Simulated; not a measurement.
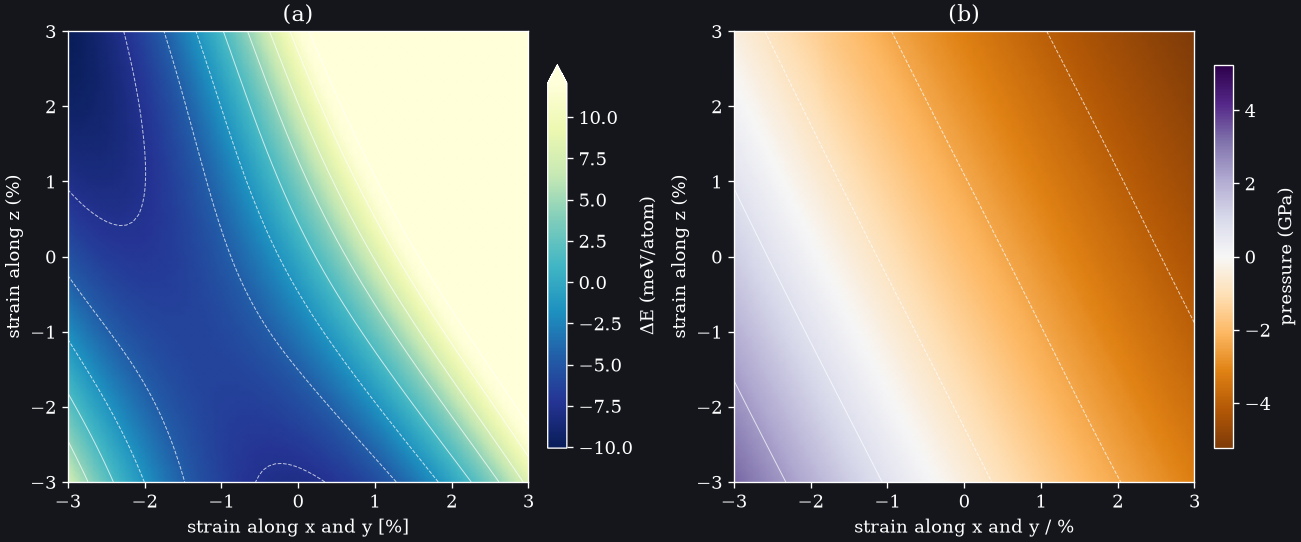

Sn (Im-3m, No. 229; 1 atom in the cell). The cell is strained homogeneously, by one strain along x and y and another along z, with fractional coordinates fixed (x, y and z along the cube axes). The first coordinate is: strain along x and y; the second: strain along z. The scan uses a 5 × 5 grid. Points are written as (first, second). Energies: meV/atom, counted from the unstrained cell. The reference cell is the one listed in the database, not relaxed at this level. Method: DFT PBEsol, scalar-relativistic, plane waves, PAW. Settings: cutoff 420 eV, k-mesh 18×18×18, gaussian smearing 0.15 eV, no spin polarisation.

Panel (a) is the energy and panel (b) the computed pressure on the same grid.

The picture shows a smooth colour map with a few white contour lines, one colour for all values above the top of the scale. Between grid points the surface is interpolated.

> How does the pressure vary over the map, and what is it at the lowest grid point?

It runs from −5.2 GPa at (3.0 %, 3.0 %) to 3.3 GPa at (−3.0 %, −3.0 %). At the lowest grid point, (−3.0 %, 3.0 %), it is −0.4 GPa. That point lies on the edge of the scan.
